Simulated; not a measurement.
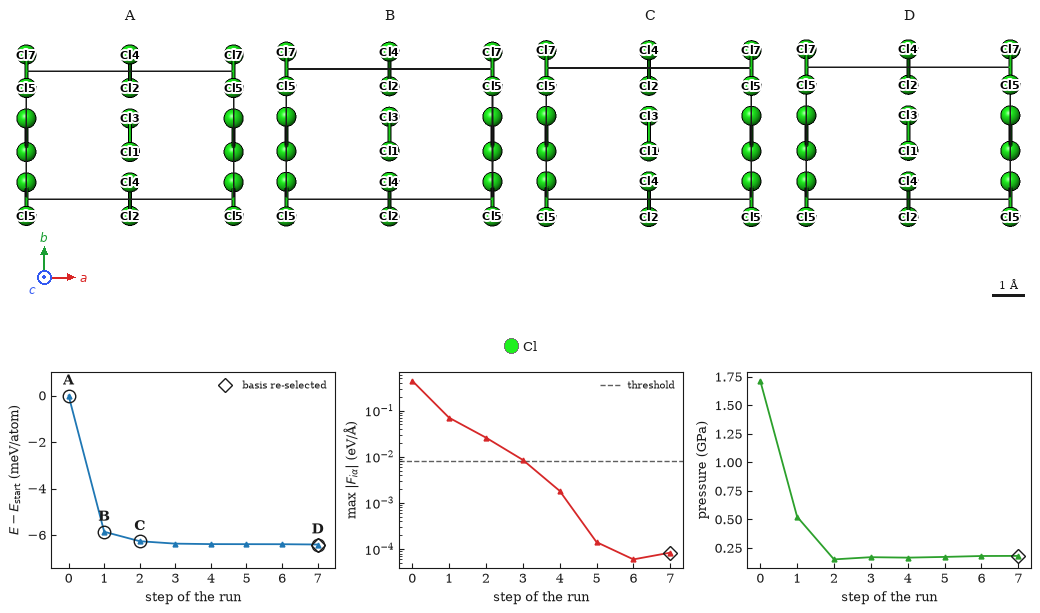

Frames of a relaxation of solid Cl (set up in Cmce), marked on the history of the run. Style: ball-and-stick. Shown: the cell of the calculation, along the c axis.

Case: uniaxial strain along c of -4.5 %; a, b and atoms relaxed.

All numbers below come from an electronic-structure code, DFT PBE+D3(BJ), scalar-relativistic, plane waves, PAW. (plane-wave cutoff 420 eV; k-point mesh 4 × 8 × 4; occupations gaussian; smearing width 0.02 eV; no spin polarisation; cell relaxed at fixed c, angles; force threshold 0.008 eV/Å; at most 40 steps)

Describe the path.

The largest moves relative to the cell, 0.013 Å, are those of Cl atoms. The drawn cell changes as follows: a 6.666 → 6.561 Å (−1.6 %), b 4.115 → 4.250 Å (+3.3 %), c unchanged at 7.728 Å; the volume changes by +1.7 %. Near-neighbour distances that change, for instance: Cl–Cl 2.001 → 2.033 Å. The space group stays Cmce (No. 64). The energy falls by 6.4 meV per atom in 6 accepted moves (7 points after the start). Largest force component: 0.44 eV/Å at the start, under 0.0001 eV/Å at the end. The pressure goes from 1.72 to 0.18 GPa. At 1 point the geometry stayed and the basis and grid were re-selected for the new cell (energy shift of less than 0.05 meV per atom at most each time). The run took 2.1 min on 1 thread of Intel(R) Xeon(R) Platinum 8259CL CPU @ 2.50GHz (Skylake/Cascade Lake), on a shared host, peak memory 0.63 GiB. Energy changes below include the shifts from bases selected anew. From step 0 to 1: volume +1.2 %, energy −5.9 meV per atom. From step 1 to 2: volume +0.2 %, energy −0.4 meV per atom. From step 2 to 7: volume +0.2 %, energy −0.1 meV per atom.
